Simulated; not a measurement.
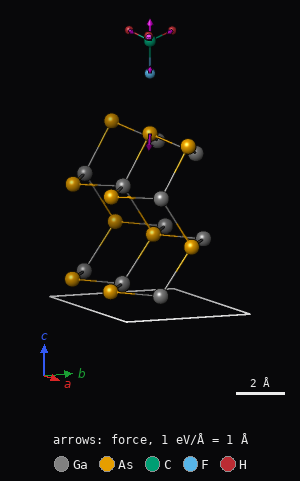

Starting geometry of a slab of composition Ga$_{8}$As$_{8}$H$_{3}$CF (cut from the F-43m phase) with the computed forces as purple arrows. Style: ball-and-stick. Shown: the cell of the calculation, outlined in the plane, without the vacuum (origin shifted), slightly off an axis.

Case: 1 CH3F a cell, donor, over a top As site. The slab is the (1 1 0) face of GaAs with CH3F on it. 8 atoms are held fixed.

These are results of DFT PBE+D3(BJ), scalar-relativistic, plane waves, PAW, not measurements.

Input file:
```yaml
crystal:
  lattice:
    - [8.0267120191, 0.0, 0.0]
    - [0.0, 5.6757424993, 0.0]
    - [0.0, 0.0, 25.7713340143]
  atoms:
    - { symbol: Ga, position: [0.25, 0.5, 0.310422425] }
    - { symbol: Ga, position: [0.75, 0.5, 0.310422425] }
    - { symbol: As, position: [0.5, 0.25, 0.310422425] }
    - { symbol: As, position: [0.0, 0.25, 0.310422425] }
    - { symbol: Ga, position: [0.5, 0.0, 0.3882871565] }
    - { symbol: Ga, position: [0.0, 0.0, 0.3882871565] }
    - { symbol: As, position: [0.75, 0.75, 0.3882871565] }
    - { symbol: As, position: [0.25, 0.75, 0.3882871565] }
    - { symbol: Ga, position: [0.75, 0.5048460706, 0.4710110724] }
    - { symbol: Ga, position: [0.25, 0.5048460706, 0.4710110724] }
    - { symbol: As, position: [0.0, 0.2554471209, 0.4667561605] }
    - { symbol: As, position: [0.5, 0.2554471209, 0.4667561605] }
    - { symbol: Ga, position: [0.0, -0.0616291904, 0.5296244171] }
    - { symbol: Ga, position: [0.5, -0.0616291904, 0.5296244171] }
    - { symbol: As, position: [0.25, 0.7221633033, 0.5546276954] }
    - { symbol: As, position: [0.75, 0.7221633033, 0.5546276954] }
    - { symbol: C, position: [0.75, 0.7221633033, 0.707568944] }
    - { symbol: F, position: [0.75, 0.7221633033, 0.6539628714] }
    - { symbol: H, position: [0.7429828009, 0.9061873836, 0.7219182206] }
    - { symbol: H, position: [0.6408211805, 0.621547661, 0.7219182206] }
    - { symbol: H, position: [0.8661960186, 0.6387548654, 0.7219182206] }
basis:
  ecutwfc: 420
kpoints:
  mp_grid: { grid: [2, 3, 1] }
hamiltonian:
  xc: pbe
  dispersion: d3bj
scf:
  occupations: { method: gaussian, width: 0.05 }
output:
  forces: true
  eigenvalues: true
  write_density: true
  write_potential: true
  elf: true
  volumetric_format: npy
relax:
  adjacent_minimum: "off"
  f_tol: 0.04
  max_steps: 100
  constraints: [{ sites: [0, 1, 2, 3, 4, 5, 6, 7] }]
efield:
  axis: 3
  dipole_correction: true
  ramp_width: 0.04
```

Command:
```bash
dft run input.yaml --threads 4 --pin off --max-ram 10240MiB --backend cpu --events-out ev --progress --plain --runs-dir out
```

> Is this structure relaxed? If not, where do the atoms go?

It isn't relaxed: the largest force vector, on C17, is 1.01 eV/Å. The final displacements have little in common with the starting forces (cosine between the two patterns −0.09). The largest move is that of F18, 3.57 Å at 72° to the normal (−c side). By element the largest moves are F 3.57 Å, H 3.23 Å, C 3.07 Å, Ga 0.06 Å, As 0.01 Å. The cell stays as it was. Among the contacts that change: C17–F18 1.381 → 1.414 Å, C17–H19 1.109 → 1.097 Å, Ga13–As15 2.439 → 2.449 Å, Ga6–As11 2.488 → 2.480 Å. Bond angles that change, for instance: F18–C17–H19 109.5° → 107.3°, H19–C17–H20 109.5° → 111.5°. After 45 accepted moves (48 points after the start) the energy has fallen by 0.493 eV per cell of the calculation. Largest force component left free by the constraints: 1 eV/Å at the start, 0.028 eV/Å at the end. 3 steps only repeated the SCF at the same geometry. The forces were under the threshold at step 18 (counted from 0), but the run went on from there.

Limits of the set-up: the periodic images lie only 5.7 Å apart, so the values are limited by the cell's size.

Time and hardware: the PBE+D3(BJ) relaxation behind this (21 atoms in its input) needed 13 min on 4 threads of Intel Xeon 6975P-C (Granite Rapids), with a peak memory of 2.9 GiB. The host was shared with other jobs. The program was a development build.
